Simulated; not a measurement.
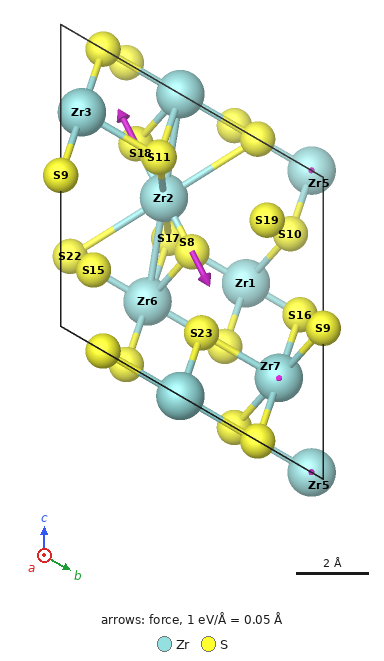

Starting geometry of a defect cell of composition Zr$_{7}$S$_{16}$ (cell charge −4) (started half-way along a vacancy jump, in the symmetry of that start) with the computed forces as purple arrows. The picture is a ball-and-stick view of the cell of the calculation (origin shifted), seen along the a axis.

Method: DFT PBE+D3(BJ), scalar-relativistic, plane waves, PAW. (plane-wave cutoff 420 eV; k-point mesh 4 × 4 × 4; occupations gaussian; smearing width 0.05 eV; no spin polarisation; atoms relaxed in a fixed cell; force threshold 0.02 eV/Å; at most 60 steps)

Is this structure relaxed? If not, where do the atoms go?

Answer. It isn't relaxed: the largest force vector, on S atoms, is 23.35 eV/Å. The final displacements follow the starting forces only in part (cosine between the two patterns 0.63). After 8 accepted moves (9 points after the start) the energy has fallen by 12.074 eV per cell of the calculation. Largest force component: 19 eV/Å at the start, 0.012 eV/Å at the end. 1 step only repeated the SCF at the same geometry. The largest moves, 0.60 Å, are those of S atoms. By element the largest moves are S 0.60 Å, Zr 0.24 Å. The cell stays as it was. Among the contacts that change: S–Zr 1.799 → 2.392 Å, S–Zr 3.137 → 2.664 Å, S–Zr 3.137 → 2.728 Å, Zr–Zr 3.635 → 3.441 Å. Bond angles that change, for instance: Zr–S–Zr 114.9° → 126.5°, S–Zr–S 180.0° → 169.3°, Zr–S–Zr 66.2° → 76.4°. Cost: 3.5 min on 4 threads of Intel(R) Xeon(R) 6975P-C (Granite Rapids), on a shared host, peak memory 2.7 GiB.

Limits of the set-up: the cell is charged, on a uniform background, and energies carry no finite-size correction.
